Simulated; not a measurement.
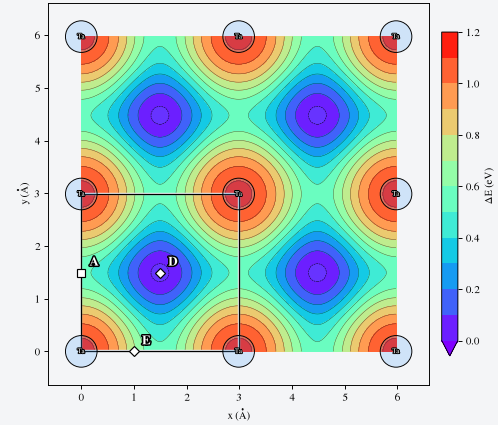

Si on a Ta(100) slab cut from the Fm-3m phase, its upper half relaxed before the scan (3 atoms of substrate and one adsorbate in a 1 × 1 cell). 
- Si is moved over the surface cell; relaxed at each place: the height of the adsorbate's atoms; substrate rigid; the origin of the map has the adsorbate above Ta3.
- Places are given modulo a cell vector. The map is drawn in real space over the plane of the surface.
- The grid has 6 × 6 points; 10 points were computed and 26 follow by symmetry.
- Energies are in eV, from the lowest grid point.
- With one adsorbate in each 1 × 1 cell, its nearest image is 3.0 Å away, so neighbouring adsorbates interact.
- All numbers below come from DFT PBE, scalar-relativistic, plane waves, PAW. Settings: cutoff 420 eV, k-mesh 9×9×1, gaussian smearing 0.1 eV, no spin polarisation.

In the figure: filled contours, labelled circles for the atoms of the top layer and small ones for the second layer, the outline of one cell of the 2 × 2 shown, lettered points. Between grid points the surface is interpolated.

### Is A the lowest point of the computed grid?

No. A lies 0.52 eV above the lowest grid point, which is at a fourfold hollow over a second-layer Ta atom, (3/6, 3/6) of the cell vectors.

### What kind of point is each of A, D, E: minimum, saddle, maximum or slope?

A: saddle point; D: minimum; E: on a slope. (In these two coordinates alone; a stationary point may lie a little off the grid point.)

PAW datasets: the set soft_1.

Run time: the run behind this (4 atoms in its input) needed 3.3 min of wall time on one thread of Intel Xeon 6975P-C (Granite Rapids). Launch command: `dft run input.yaml --threads 1 --pin off --max-ram 3072MiB --backend cpu --events-out ev --progress --plain --runs-dir out`. The host was shared with other jobs. The program was a development build.
